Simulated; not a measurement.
MgTl: several calculations on one system

## 1. Relaxation

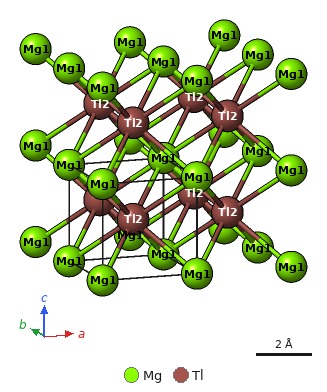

This is the input geometry for a relaxation of a crystal of MgTl (set up in P4/mmm). A ball-and-stick model of the cell of the calculation, repeated 2 × 2 × 2 with one cell outlined, seen slightly off an axis.

Case: biaxial strain in the a-b plane of +1.0 %; c and atoms relaxed.

All numbers below come from DFT PBEsol, scalar-relativistic, plane waves, PAW.

Input
```yaml
crystal:
  lattice:
    - [3.6587059735, 0.0, 0.0]
    - [0.0, 3.6587059735, 0.0]
    - [0.0, 0.0, 3.6007462749]
  atoms:
    - { symbol: Mg, position: [0.0, 0.0, 0.0] }
    - { symbol: Tl, position: [0.5, 0.5, 0.5] }
basis:
  ecutwfc: 420
kpoints:
  mp_grid: { grid: [14, 14, 14] }
hamiltonian:
  xc: pbesol
scf:
  occupations: { method: gaussian, width: 0.1 }
output:
  forces: true
  stress: true
  eigenvalues: true
relax:
  adjacent_minimum: "off"
  f_tol: 0.008
  max_steps: 40
  cell: { stress_tol: 0.015, fix: [a, b, gamma] }
```

Launched with:
```bash
dft run input.yaml --threads 1 --pin off --max-ram 2560MiB --backend cpu --events-out ev --progress --plain --runs-dir out
```

### What does the optimiser find from here?

Over 2 accepted moves (3 points after the start) the energy falls by 1.2 meV per cell of the calculation. All forces vanish by symmetry, so only the cell relaxes. Pressure: −0.76 GPa at the start and −0.19 GPa at the end. At 1 point the geometry stayed and the basis and grid were re-selected for the new cell (energy shift of 0.1 meV per cell of the calculation at most each time). No atom moves by more than 0.005 Å relative to the cell. The drawn cell changes as follows: a = b unchanged at 3.659 Å, c 3.601 → 3.553 Å (−1.3 %); the volume changes by −1.3 %. Among the contacts that change: Mg1–Tl2 3.152 → 3.138 Å. The space group stays P4/mmm (No. 123).

After the run, drawn alike:

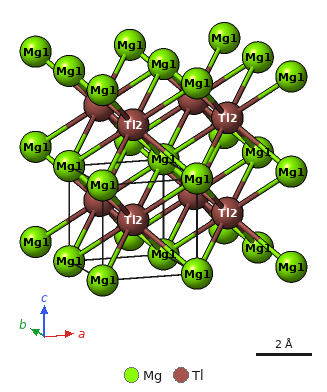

## 2. Relaxation

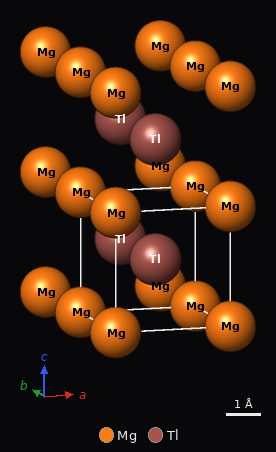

Starting structure of a crystal of MgTl (set up in P4/mmm). Style: spheres-only. Shown: the cell of the calculation, repeated 1 × 2 × 2 with one cell outlined, slightly off an axis.

Case: biaxial strain in the a-b plane of -1.0 %; c and atoms relaxed.

Computed with DFT PBEsol, scalar-relativistic, plane waves, PAW.

Input
```yaml
crystal:
  lattice:
    - [3.5862563502, 0.0, 0.0]
    - [0.0, 3.5862563502, 0.0]
    - [0.0, 0.0, 3.6442160488]
  atoms:
    - { symbol: Mg, position: [0.0, 0.0, 0.0] }
    - { symbol: Tl, position: [0.5, 0.5, 0.5] }
basis:
  ecutwfc: 420
kpoints:
  mp_grid: { grid: [14, 14, 14] }
hamiltonian:
  xc: pbesol
scf:
  occupations: { method: gaussian, width: 0.1 }
output:
  forces: true
  stress: true
  eigenvalues: true
relax:
  adjacent_minimum: "off"
  f_tol: 0.008
  max_steps: 40
  cell: { stress_tol: 0.015, fix: [a, b, gamma] }
```

Launched with:
```bash
dft run input.yaml --threads 1 --pin off --max-ram 2560MiB --backend cpu --events-out ev --progress --plain --runs-dir out
```

**What does the optimiser find from here?**

The energy falls by 0.3 meV per cell of the calculation in 3 accepted moves (4 points after the start). All forces vanish by symmetry, so only the cell relaxes. Pressure: 0.35 GPa at the start and 0.05 GPa at the end. At 1 point the geometry stayed and the basis and grid were re-selected for the new cell (energy shift of 0.1 meV per cell of the calculation at most each time). No atom moves by more than 0.005 Å relative to the cell. The drawn cell changes as follows: a = b unchanged at 3.586 Å, c 3.644 → 3.674 Å (+0.8 %); the volume changes by +0.8 %. Among the contacts that change: Mg1–Tl2 3.123 → 3.131 Å. The space group stays P4/mmm (No. 123).

Step by step:

| step | E − E(0), meV/atom | pressure, GPa | volume, Å³/atom | note |
| --- | --- | --- | --- | --- |
| 0 | 0.00 | 0.35 | 23.435 |  |
| 1 | -0.07 | 0.25 | 23.496 |  |
| 2 | -0.11 | 0.07 | 23.608 |  |
| 3 | -0.10 | 0.05 | 23.623 |  |
| 4 | -0.14 | 0.05 | 23.623 | same geometry, new basis |

## 3. Series

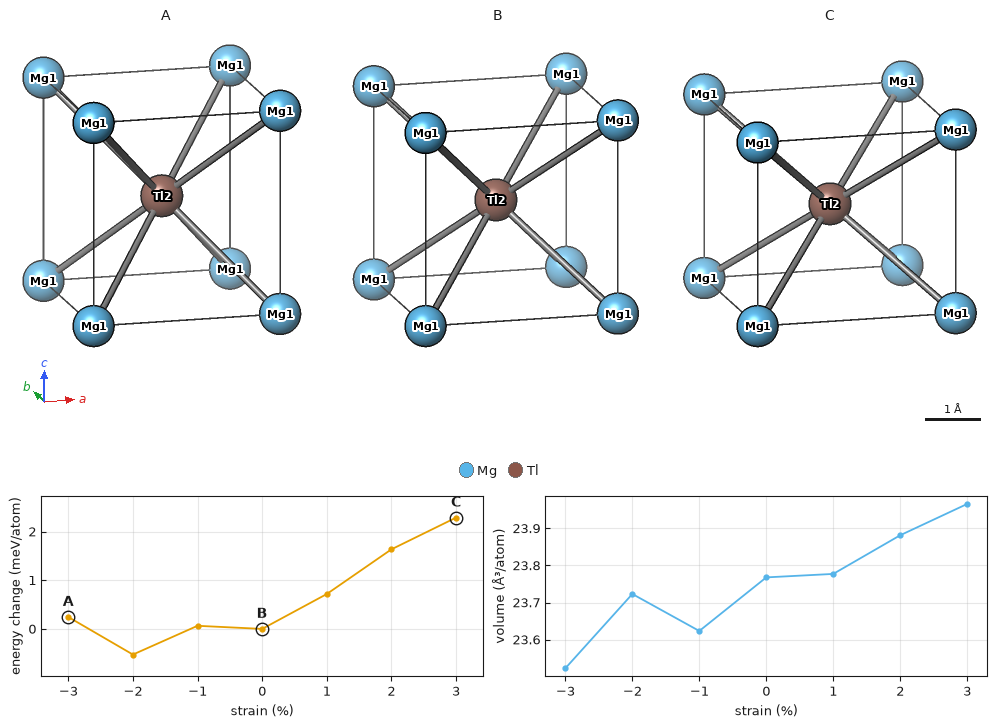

Members of a series of calculations on solid MgTl (set up in Pm-3m), marked on the first curve. The picture is a ball-and-stick view of the cell of the calculation, seen slightly off an axis.

These are results of DFT PBEsol, scalar-relativistic, plane waves, PAW, not measurements. Settings: plane-wave cutoff 420 eV; k-point mesh 14 × 14 × 14; occupations gaussian; smearing width 0.1 eV; no spin polarisation.

**Describe the series.**

Biaxial strain in the a–b plane, c and atoms relaxed. A (strain −3.0 %): energy change 0.2 meV/atom, volume 23.52 Å³ per atom. B (strain 0.0 %): energy change 0.0 meV/atom, volume 23.77 Å³ per atom. C (strain 3.0 %): energy change 2.3 meV/atom, volume 23.97 Å³ per atom. The rest compares A with C. Cell: a = b 3.514 → 3.731 Å (+6.2 %), c 3.810 → 3.443 Å (−9.6 %). Volume +1.9 %. Near-neighbour distances before and after: Tl–Tl 3.810 → 3.443 Å, Tl–Tl 3.514 → 3.731 Å, Mg–Tl 3.131 → 3.150 Å.

## 4. Series

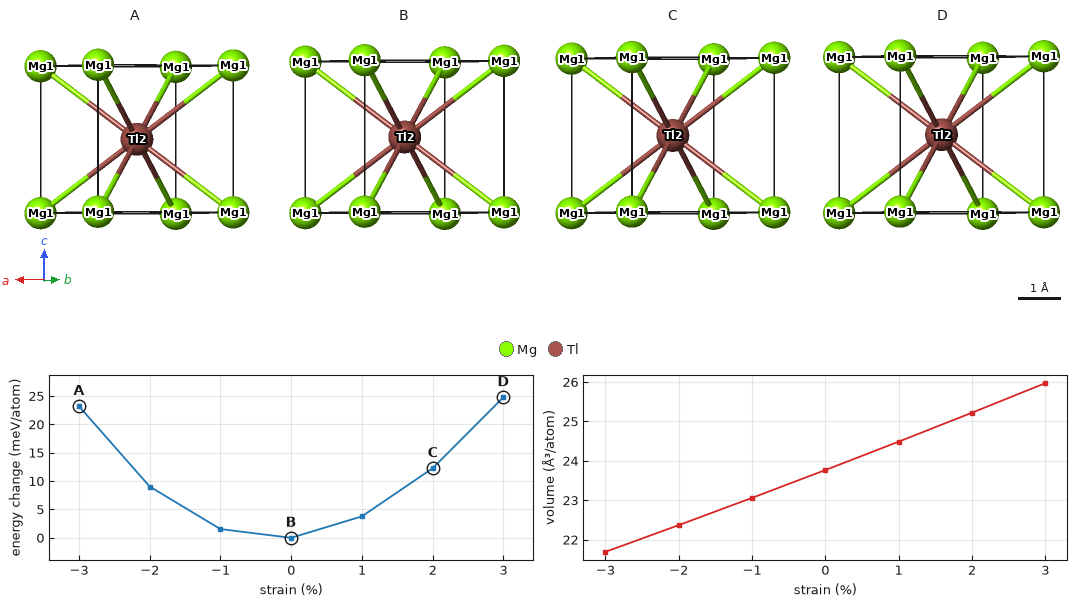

Members of a series of calculations on solid MgTl (set up in Pm-3m), marked on the first curve. A ball-and-stick model of the cell of the calculation, seen from a free direction.

The calculation used an electronic-structure code, DFT PBEsol, scalar-relativistic, plane waves, PAW. Set-up: plane-wave cutoff 420 eV; k-point mesh 14 × 14 × 14; occupations gaussian; smearing width 0.1 eV; no spin polarisation.

Describe the series.

Answer. Equal strain along all axes, cell held, atoms relaxed. A (strain −3.0 %): energy change 23.2 meV/atom, volume 21.69 Å³ per atom. B (strain 0.0 %): energy change 0.0 meV/atom, volume 23.77 Å³ per atom. C (strain 2.0 %): energy change 12.3 meV/atom, volume 25.22 Å³ per atom. D (strain 3.0 %): energy change 24.8 meV/atom, volume 25.97 Å³ per atom. The rest compares A with D. The volume changes by +19.7 %, with a = b = c 3.514 → 3.731 Å (+6.2 %). Some distances before and after: Mg–Tl 3.043 → 3.231 Å.

Wall times with 2 atoms in the input, where recorded: PBEsol single point (7 runs), 1.5 to 2.4 s each; PBEsol cell relaxation (6 runs), 22 to 40 s each. They ran on one thread of AMD EPYC 9R45 (Zen 5) or Intel Xeon 6975P-C (Granite Rapids). This isn't a like-for-like benchmark. The hosts were shared, so the times are rough. The program was a development build.
